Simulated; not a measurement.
**What a change does: single-point calculation on PtS₂**

System: PtS₂ (P-3m1, 3 atoms in the cell).
Method of run 1: DFT r2SCAN, scalar-relativistic, plane waves, PAW, spin-polarised.

The structure derives from an entry of the Crystallography Open Database. Text and figures count atoms from 1; the logs count them from 0 in places.

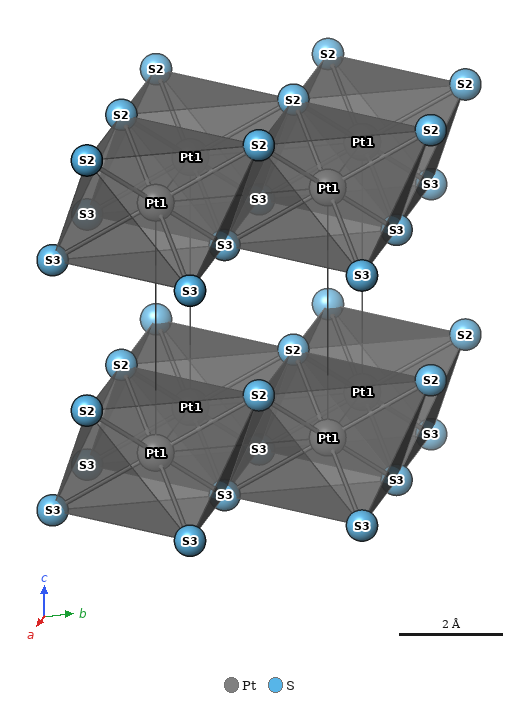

The structure (polyhedral view of the cell of the calculation, seen slightly off an axis; polyhedra are completed across the faces of the cell; atoms are numbered from 1 in the order of the input).

### Input file, run 1
```yaml
crystal:
  lattice:
    - [3.54319954, 0.0, 0.0]
    - [-1.77159977, 3.06850081, 0.0]
    - [0.0, 0.0, 5.03880009]
  atoms:
    - { symbol: Pt, position: [0.0, 0.0, 0.0], spin: 4.0 }
    - { symbol: S, position: [0.3333333333, 0.6666666667, 0.25] }
    - { symbol: S, position: [0.6666666667, 0.3333333333, 0.75] }
basis:
  ecutwfc: 500
  ecutrho_ratio: 4
kpoints:
  mp_grid: { grid: [6, 6, 4] }
hamiltonian:
  xc: r2scan
  hubbard:
    sites:
      - { site: 0, l: d, u_eff: 0.0, starting_ns: [{ spin: up, occupation_matrix: s0up }, { spin: down, occupation_matrix: s0down }] }
    occupation_matrices:
      s0up:
        matrix:
          - [0.97, 0.0, 0.0, 0.0, 0.0]
          - [0.0, 0.97, 0.0, 0.0, 0.0]
          - [0.0, 0.0, 0.97, 0.0, 0.0]
          - [0.0, 0.0, 0.0, 0.97, 0.0]
          - [0.0, 0.0, 0.0, 0.0, 0.97]
      s0down:
        matrix:
          - [0.02, 0.0, 0.0, 0.0, 0.0]
          - [0.0, 0.97, 0.0, 0.0, 0.0]
          - [0.0, 0.0, 0.02, 0.0, 0.0]
          - [0.0, 0.0, 0.0, 0.02, 0.0]
          - [0.0, 0.0, 0.0, 0.0, 0.02]
    ns_hold: { iters: 5 }
scf:
  occupations: { method: gaussian, width: 0.05 }
  lower_state_search: "off"
  max_iter: 150
output:
  forces: true
  stress: true
  eigenvalues: true
  populations: true
  hubbard: { sites: [{ site: 0, l: d }] }
magnetization:
  spin_polarized: true
```

Command:
```bash
dft run input.yaml --threads 4 --pin off --max-ram 6144MiB --backend cpu --events-out ev --progress --plain --runs-dir out
```

Hardware: 4 threads of Arm Neoverse V1, 24 GiB of memory available, shared host.

### Output, shortened to warnings, some set-up lines, iterations and results (run 1)
```
Warning: crystal.symmetry: narrowed to the stabiliser of the occupation matrices — unitary ops 12 → 4; lowered by the specified shell (site 0, l: d); largest admitted image defect 1.3e-15, smallest excluded 7.1e-1 — at a splitting's scale: the group the occupation matrices' own texture admits
WARN: the starting moments were not kept: the SCF closed with an absolute magnetisation of 2.4e-6 μB, where they sum to 4 μB in size (1 site). That is at most 0.1 of that sum. Measured as dr2_m measures the in/out step, that magnetisation stands 1.0e-12 eV from none, at or under the dr2_threshold of 1.0e-7 eV: it is no larger than a step whose dr2_m would equal this threshold. The system may hold …
Basis set: ecut = 500 eV, 1411 PW (Γ), exchange–correlation on 108×108×160 points (64 copies of the dense FFT grid, shifted against one another)
Symmetry: 4 space group operations
k-points: 47 of 144
Initial density: superposition of atomic densities (chi_scale 0.1, normalization cell)
[...]
SCF iter   1: F=—  HF=-14337.470885 eV  |F-HF|=—  |Δ(HF+E_count)|=         —  Δρ=1.02e-1 (↑1.02e-1 ↓9.14e-2)  dr2=2.78e1  dr2_τ=3.83e-1  dr2_m=1.37e0  M=4.000 μB ∫|m|=4.001 …
SCF iter   2: F=—  HF=-14331.534760 eV  |F-HF|=—  |Δ(HF+E_count)|=    5.94e0  Δρ=6.33e-2 (↑6.04e-2 ↓6.33e-2)  dr2=9.57e0  dr2_τ=8.93e-2  dr2_m=6.50e-1  M=4.000 μB ∫|m|=4.001 …
SCF iter   3: F=—  HF=-14329.451546 eV  |F-HF|=—  |Δ(HF+E_count)|=    2.08e0  Δρ=7.76e-2 (↑2.45e-2 ↓7.76e-2)  dr2=4.18e0  dr2_τ=4.39e-1  dr2_m=1.01e0  M=2.726 μB ∫|m|=2.758 …
SCF iter   4: F=—  HF=-14330.355655 eV  |F-HF|=—  |Δ(HF+E_count)|=   9.04e-1  Δρ=4.54e-2 (↑3.20e-2 ↓4.54e-2)  dr2=4.37e0  dr2_τ=1.63e-1  dr2_m=2.11e-1  M=4.000 μB ∫|m|=4.002 …
SCF iter   5: F=—  HF=-14329.574701 eV  |F-HF|=—  |Δ(HF+E_count)|=   7.81e-1  Δρ=1.76e-2 (↑1.76e-2 ↓1.30e-2)  dr2=6.96e-1  dr2_τ=1.27e-2  dr2_m=1.49e-2  M=4.000 μB ∫|m|=4.004 …
[... 14 lines ...]
SCF iter  20: F=-14349.713674 eV  HF=-14349.713674 eV  |F-HF|=8.20e-9  |Δ(HF+E_count)|=   1.04e-7  Δρ=3.33e-6 (↑3.26e-6 ↓3.33e-6)  dr2=2.04e-9  dr2_τ=6.18e-11  dr2_m=5.04e-9  …
SCF iter  21: F=-14349.713674 eV  HF=-14349.713674 eV  |F-HF|=7.53e-10  |Δ(HF+E_count)|=   1.15e-8  Δρ=9.69e-7 (↑9.69e-7 ↓9.28e-7)  dr2=1.26e-10  dr2_τ=8.59e-12  …
SCF iter  22: F=-14349.713674 eV  HF=-14349.713674 eV  |F-HF|=8.19e-11  |Δ(HF+E_count)|=  9.53e-10  Δρ=3.58e-7 (↑3.58e-7 ↓3.10e-7)  dr2=3.46e-11  dr2_τ=1.21e-12  …
SCF iter  23: F=-14349.713674 eV  HF=-14349.713674 eV  |F-HF|=1.09e-11  |Δ(HF+E_count)|=  9.64e-11  Δρ=1.10e-7 (↑1.10e-7 ↓1.07e-7)  dr2=3.16e-13  dr2_τ=1.09e-13  …
SCF 1 converged in 23 iterations: F = -14349.713674 eV  dr2 = 3.16e-13
this state was not tested for a lower state beside it, because the mixer in use, unlike msr1, does not test its closes by its own steps (another_mixer; see scf.mixing.algorithm and scf.lower_state_search)
SCF converged after 23 iterations
Magnetization: 0.0000 μB (15.0000 up, 15.0000 down)
Absolute magnetization: 0.0000 μB (∫|ρ↑−ρ↓|, with the PAW one-centre terms)
Spin contamination: 0.0000 ħ² per cell (⟨S²⟩ above its minimum at these occupations)
Per-site moments (μB) at R_I (Å): [(4.5321839932844427e-7, 0.9909962422775785), (-3.895650313646452e-8, 0.9909962422775785), (-3.895650316367132e-8, 0.9909962422775785)]
Free energy (F): -14349.713674 eV
Harris-Foulkes:  -14349.713674 eV  (|F-HF|=1.09e-11)
Internal energy: -14349.713674 eV  (E = F + TS)
E sigma→0 (E₀):  -14349.713674 eV
Fermi energy:    11.252283 eV
--- Per-component energies (eV) ---
  E_band       = -339.092807
  E_kinetic    = 848.895338
  E_local      = -3004.170197  (includes V_loc(G=0)·N_el)
  E_nonlocal   = 256.896937
  E_hartree    = 1180.882056
  E_xc         = -433.228749
  E_vxc        = -526.094833  (∫ρ·V_xc dr)
  E_paw        = -10697.882254  (= ΣΔE_a)
  E_vpaw       = -306.752164  (= ΣTr[D̂ρ^β])
  E_aug_tail   = 0.000158  (compensation charges beyond the density's cutoff)
  E_vtau       = 30.367844  (kinetic-family band-sum trace: ∫τ·v_τ [+ j·A + Jᵃ·Aᵃ] dr)
  E_ewald      = -2500.655936
  E_core_change = -0.451028  (= ΣΔE_core)
  E_smearing   = -0.000000  (= −TS)
  E_closure    = 0.000000  (closes the sum)
  Σ components = -14349.713674   (vs F -14349.713674, Δ=0.00e0)
--- Specified on-site occupations, and those of the state reported ---
  electrons in the specified blocks: 5.9000 specified, 8.5628 found
  site 0 (l=d) ↓: largest change of an orbital's occupation 0.9604; electrons 1.0500 specified, 4.2814 found; spectral distance 1.6399
  site 0 (l=d) ↑: largest change of an orbital's occupation 0.2993; electrons 4.8500 specified, 4.2814 found; spectral distance 0.4236
--- Forces (eV/Å), atoms counted from 1 ---
  atom   1  Pt    -0.00000000     0.00000000     0.00000000
  atom   2  S     -0.00000000     0.00000001    -0.49095487
  atom   3  S      0.00000000    -0.00000001     0.49095487
  max |Σ_I F_I| component: 7.89e-30 eV/Å
--- Stress (GPa, compression-positive) ---
        0.504996      -0.000000      -0.000000
       -0.000000       0.505001      -0.000001
       -0.000000      -0.000001      -0.796484
  P = ⅓ Tr σ = 0.0712 GPa (0.712 kbar)
Occupation matrices written to [file]
--- Löwdin populations: 3 sites ---
  site symbol       q [e]    m [muB]
     0     Pt     17.3111     0.0000
     1      S      6.2320    -0.0000
     2      S      6.2320    -0.0000
  spilling = 0.007498 (of n_electrons = 30.000000)
[...]
```

The input of run 2 differs as follows (lines with − go, lines with + come):
```diff
-    - { symbol: Pt, position: [0.0, 0.0, 0.0], spin: 4.0 }
+    - { symbol: Pt, position: [0.0, 0.0, 0.0], spin: 2.0 }
-          - [0.0, 0.97, 0.0, 0.0, 0.0]
+          - [0.0, 0.02, 0.0, 0.0, 0.0]
-          - [0.0, 0.0, 0.0, 0.0, 0.02]
+          - [0.0, 0.0, 0.0, 0.0, 0.97]
```

How does run 2 compare with run 1?

The energy is the same within 0.01 meV per atom. The SCF takes 22 iterations against 23.

### Output, shortened to warnings, some set-up lines, iterations and results (run 2)
```
Warning: crystal.symmetry: narrowed to the stabiliser of the occupation matrices — unitary ops 12 → 4; lowered by the specified shell (site 0, l: d); largest admitted image defect 1.3e-15, smallest excluded 7.1e-1 — at a splitting's scale: the group the occupation matrices' own texture admits
WARN: the starting moments were not kept: the SCF closed with an absolute magnetisation of 6.3e-6 μB, where they sum to 2 μB in size (1 site). That is at most 0.1 of that sum. Measured as dr2_m measures the in/out step, that magnetisation stands 6.1e-12 eV from none, at or under the dr2_threshold of 1.0e-7 eV: it is no larger than a step whose dr2_m would equal this threshold. The system may hold …
WARN: hamiltonian.hubbard: on 2 of 2 specified blocks the occupation matrix of this SCF's result fails the test of the specified filling. At site 0 ↑ (sites count from 0 in the list of atoms of the cell that this SCF solves) the least filled combination of the orbitals specified full has occupation 0.671, and the fullest combination of the orbitals specified empty has occupation 0.780; the …
Basis set: ecut = 500 eV, 1411 PW (Γ), exchange–correlation on 108×108×160 points (64 copies of the dense FFT grid, shifted against one another)
Symmetry: 4 space group operations
k-points: 47 of 144
Initial density: superposition of atomic densities (chi_scale 0.1, normalization cell)
[...]
SCF iter   1: F=—  HF=-14336.171121 eV  |F-HF|=—  |Δ(HF+E_count)|=         —  Δρ=1.01e-1 (↑1.01e-1 ↓9.77e-2)  dr2=2.71e1  dr2_τ=3.83e-1  dr2_m=1.66e0  M=2.000 μB ∫|m|=2.388 …
SCF iter   2: F=—  HF=-14330.898245 eV  |F-HF|=—  |Δ(HF+E_count)|=    5.27e0  Δρ=6.71e-2 (↑5.89e-2 ↓6.71e-2)  dr2=8.97e0  dr2_τ=7.56e-2  dr2_m=8.10e-1  M=2.000 μB ∫|m|=2.392 …
SCF iter   3: F=—  HF=-14329.448596 eV  |F-HF|=—  |Δ(HF+E_count)|=    1.45e0  Δρ=5.59e-2 (↑2.29e-2 ↓5.59e-2)  dr2=4.34e0  dr2_τ=3.60e-1  dr2_m=2.81e-1  M=1.407 μB ∫|m|=1.685 …
SCF iter   4: F=—  HF=-14330.418026 eV  |F-HF|=—  |Δ(HF+E_count)|=   9.69e-1  Δρ=5.08e-2 (↑3.84e-2 ↓5.08e-2)  dr2=5.39e0  dr2_τ=1.78e-1  dr2_m=3.43e-1  M=2.000 μB ∫|m|=2.414 …
SCF iter   5: F=—  HF=-14329.419160 eV  |F-HF|=—  |Δ(HF+E_count)|=   9.99e-1  Δρ=1.55e-2 (↑1.33e-2 ↓1.55e-2)  dr2=7.70e-1  dr2_τ=1.45e-2  dr2_m=4.08e-3  M=2.000 μB ∫|m|=2.451 …
[... 13 lines ...]
SCF iter  19: F=-14349.713674 eV  HF=-14349.713674 eV  |F-HF|=4.22e-8  |Δ(HF+E_count)|=   1.13e-7  Δρ=9.98e-6 (↑7.71e-6 ↓9.98e-6)  dr2=1.32e-8  dr2_τ=8.18e-10  dr2_m=3.34e-8  …
SCF iter  20: F=-14349.713674 eV  HF=-14349.713674 eV  |F-HF|=2.44e-9  |Δ(HF+E_count)|=   6.34e-8  Δρ=1.98e-6 (↑1.98e-6 ↓1.78e-6)  dr2=7.89e-10  dr2_τ=2.77e-11  dr2_m=1.53e-9 …
SCF iter  21: F=-14349.713674 eV  HF=-14349.713674 eV  |F-HF|=4.97e-10  |Δ(HF+E_count)|=   2.98e-9  Δρ=8.26e-7 (↑8.26e-7 ↓7.51e-7)  dr2=1.22e-10  dr2_τ=5.17e-12  …
SCF iter  22: F=-14349.713674 eV  HF=-14349.713674 eV  |F-HF|=3.09e-11  |Δ(HF+E_count)|=  6.71e-10  Δρ=2.51e-7 (↑2.44e-7 ↓2.51e-7)  dr2=1.45e-11  dr2_τ=5.81e-13  …
SCF 1 converged in 22 iterations: F = -14349.713674 eV  dr2 = 1.45e-11
this state was not tested for a lower state beside it, because the mixer in use, unlike msr1, does not test its closes by its own steps (another_mixer; see scf.mixing.algorithm and scf.lower_state_search)
SCF converged after 22 iterations
Magnetization: 0.0000 μB (15.0000 up, 15.0000 down)
Absolute magnetization: 0.0000 μB (∫|ρ↑−ρ↓|, with the PAW one-centre terms)
Spin contamination: 0.0000 ħ² per cell (⟨S²⟩ above its minimum at these occupations)
Per-site moments (μB) at R_I (Å): [(8.207322771951285e-7, 0.9909962422775785), (-4.3641459780034833e-7, 0.9909962422775785), (-4.364145977888758e-7, 0.9909962422775785)]
Free energy (F): -14349.713674 eV
Harris-Foulkes:  -14349.713674 eV  (|F-HF|=3.09e-11)
Internal energy: -14349.713674 eV  (E = F + TS)
E sigma→0 (E₀):  -14349.713674 eV
Fermi energy:    11.252284 eV
--- Per-component energies (eV) ---
  E_band       = -339.092780
  E_kinetic    = 848.895324
  E_local      = -3004.170184  (includes V_loc(G=0)·N_el)
  E_nonlocal   = 256.896925
  E_hartree    = 1180.882060
  E_xc         = -433.228746
  E_vxc        = -526.094831  (∫ρ·V_xc dr)
  E_paw        = -10697.882248  (= ΣΔE_a)
  E_vpaw       = -306.752160  (= ΣTr[D̂ρ^β])
  E_aug_tail   = 0.000158  (compensation charges beyond the density's cutoff)
  E_vtau       = 30.367843  (kinetic-family band-sum trace: ∫τ·v_τ [+ j·A + Jᵃ·Aᵃ] dr)
  E_ewald      = -2500.655936
  E_core_change = -0.451028  (= ΣΔE_core)
  E_smearing   = -0.000000  (= −TS)
  E_closure    = 0.000000  (closes the sum)
  Σ components = -14349.713674   (vs F -14349.713674, Δ=0.00e0)
--- Specified on-site occupations, and those of the state reported ---
  electrons in the specified blocks: 5.9000 specified, 8.5628 found
  site 0 (l=d) ↓: largest change of an orbital's occupation 0.9604; electrons 2.0000 specified, 4.2814 found; spectral distance 1.3293
  site 0 (l=d) ↑: largest change of an orbital's occupation 0.7850; electrons 3.9000 specified, 4.2814 found; spectral distance 0.7165
--- Forces (eV/Å), atoms counted from 1 ---
  atom   1  Pt    -0.00000000     0.00000000     0.00000000
  atom   2  S     -0.00000000    -0.00000003    -0.49095259
  atom   3  S      0.00000000     0.00000003     0.49095259
  max |Σ_I F_I| component: 4.73e-30 eV/Å
--- Stress (GPa, compression-positive) ---
        0.504997      -0.000000      -0.000000
       -0.000000       0.505002       0.000001
       -0.000000       0.000001      -0.796487
  P = ⅓ Tr σ = 0.0712 GPa (0.712 kbar)
Occupation matrices written to [file]
--- Löwdin populations: 3 sites ---
  site symbol       q [e]    m [muB]
     0     Pt     17.3111     0.0000
     1      S      6.2320    -0.0000
     2      S      6.2320    -0.0000
  spilling = 0.007498 (of n_electrons = 30.000000)
[...]
```

### The two runs side by side

| quantity | run 1 | run 2 |
| --- | --- | --- |
| outcome | converged | converged |
| free energy per atom (eV) | −4783.2379 | −4783.2379 |
| gap on the mesh (eV) | 0.69 | 0.69 |
| net moment of the cell (μB) | 0.00 | 0.00 |
| absolute moment of the cell (μB) | 0.00 | 0.00 |
| pressure (GPa) | 0.07 | 0.07 |
| largest force (eV/Å) | 0.491 | 0.491 |
| SCF iterations | 23 | 22 |
| irreducible k-points | 47 | 47 |
| plane waves at Γ | 1411 | 1411 |
| wall time (shared host) | 13 s | 12 s |

For both runs: Warnings: starting moments were lost or changed; the typed occupations were not kept; no lower state was ruled out; the occupation matrices lower the symmetry. Spin–orbit coupling is left out, which matters for Pt.
